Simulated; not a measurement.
System: ZnS, space group F-43m (No. 216).

The given structure:
```xyz
2
Lattice="0.0000 2.7046 2.7046 2.7046 0.0000 2.7046 2.7046 2.7046 0.0000" Properties=species:S:1:pos:R:3 pbc="T T T"
Zn    0.0000    0.0000    0.0000
S     4.0570    4.0570    4.0570
```

Method: biaxial strain in the xy plane and strain along z of a crystal, fractional coordinates fixed, by plane-wave density functional theory with PAW datasets, free energies less that of the undisturbed cell. Level: r2SCAN, no spin polarisation.

```csv
setting,value
wave cutoff,500 eV
k mesh,8×8×8
occupations,Gaussian
smearing width,0.05 eV
k shift,"(0, 0, 0) (mesh steps)"
start,as given
```

What does the calculation give for the map of the energy change over strain zz and strain xx = yy? The grid: strain zz −0.03, −0.015, 0, 0.015, 0.03 ; strain xx = yy −0.03, −0.015, 0, 0.015, 0.03.

At the origin a neighbouring grid point lies 0.13 meV/atom lower, so the given structure isn't at the minimum of this landscape. The energy change is least, −0.13 meV/atom, at strain zz of −0.015 and strain xx = yy of 0, and largest, 43.72 meV/atom, at strain zz of 0.03 and strain xx = yy of 0.03. Near the origin the softest direction lies along strain zz, turned by about 24° so that strain xx = yy takes the opposite sign; the curvature across the valley is 7.6 times that along it.

Energy change (meV/atom); rows strain xx = yy, columns strain zz:
```json
{"": "-0.03", "-0.03": "32.27", "-0.015": "21.00", "0": "13.29", "0.015": "9.01", "0.03": "8.03"}
{"": "-0.015", "-0.03": "11.99", "-0.015": "5.14", "0": "1.56", "0.015": "1.12", "0.03": "3.73"}
{"": "0", "-0.03": "2.72", "-0.015": "-0.13", "0": "0.00", "0.015": "3.02", "0.03": "8.84"}
{"": "0.015", "-0.03": "3.41", "-0.015": "4.15", "0": "7.63", "0.015": "13.75", "0.03": "22.45"}
{"": "0.03", "-0.03": "13.10", "-0.015": "17.06", "0": "23.54", "0.015": "32.46", "0.03": "43.72"}
```

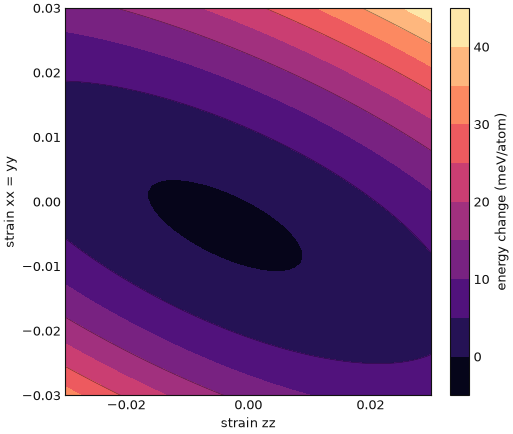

Limits of the calculation: reference crystal is not relaxed.

Run times: 25 of the runs behind this (r2SCAN single point; inputs of 2 atoms) needed 5.2 to 17 s of wall time each (median 12 s), on one thread of Arm Neoverse N1 or Arm Neoverse V1. Launch command: `dft run input.yaml --threads 1 --pin off --max-ram 2560MiB --backend cpu --events-out ev --progress --plain --runs-dir out`. The hosts were shared with other jobs. The program was a development build.
